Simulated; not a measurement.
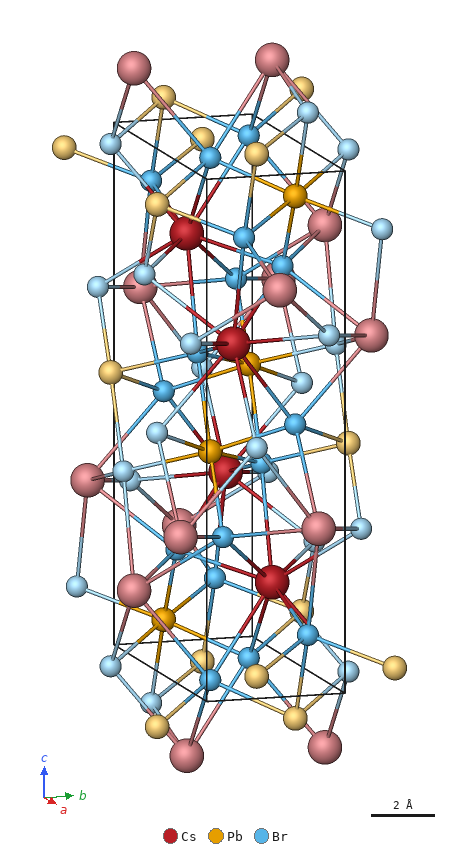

The crystal in a ball-and-stick representation, seen slightly off an axis. The wireframe shows the conventional unit cell. Atoms of adjacent cells appear where they bond to atoms in the box, in fainter colours.

CsPbBr₃, space group Pnma (No. 62), a = 9.856 Å, b = 4.610 Å, c = 16.944 Å, α = 90.00°, β = 90.00°, γ = 90.00°. Provenance: a structure listed in the Materials Project. Earlier steps of the study may have refined or changed the cell and positions. The program was used for an electronic-structure calculation on it.

This one geometry was computed with an electronic-structure code (DFT, plane waves, PAW) at five levels of theory: PBE with spin-orbit coupling, HSE06, PBE, r2SCAN and PBE0. It was relaxed beforehand with r2SCAN.

Question: How does the band gap change with the level of theory?

Answer: PBE with spin-orbit coupling: a gap of 2.41 eV, indirect; PBE: a gap of 2.88 eV, indirect; r2SCAN: a gap of 3.28 eV, indirect; HSE06: a gap of 3.72 eV, indirect; PBE0: a gap of 4.40 eV, indirect.

Question: Collect the results in a table.

Answer:
| level | cutoff (eV) | k-mesh of the run's cell | gap (eV) | pressure (GPa) |
| --- | --- | --- | --- | --- |
| PBE with spin-orbit coupling | 420 | 4×6×2 | 2.41 | 0.7 |
| HSE06 | 420 | 2×4×2 | 3.72 | 0.3 |
| PBE | 420 | 4×6×2 | 2.88 | 0.7 |
| r2SCAN | 500 | 4×6×2 | 3.28 | 0.0 |
| PBE0 | 420 | 2×4×2 | 4.40 | 0.2 |

Gaps are taken on the k-mesh, the band path or extra points of each run.

Run times: 5 timed runs behind this (inputs of 20 atoms) took 21 s to 7 min of wall time each (median 35 s), on one NVIDIA H100 GPU, with 2 threads of AMD EPYC 7R13 (Zen 3). Among them: r2SCAN single point, 21 s; PBE band structure, 35 s; PBE0 single point, 6.9 min; HSE06 single point, 7 min. Each time covers all that its run computed. The hosts were shared, so the times are rough. The program was a development build.
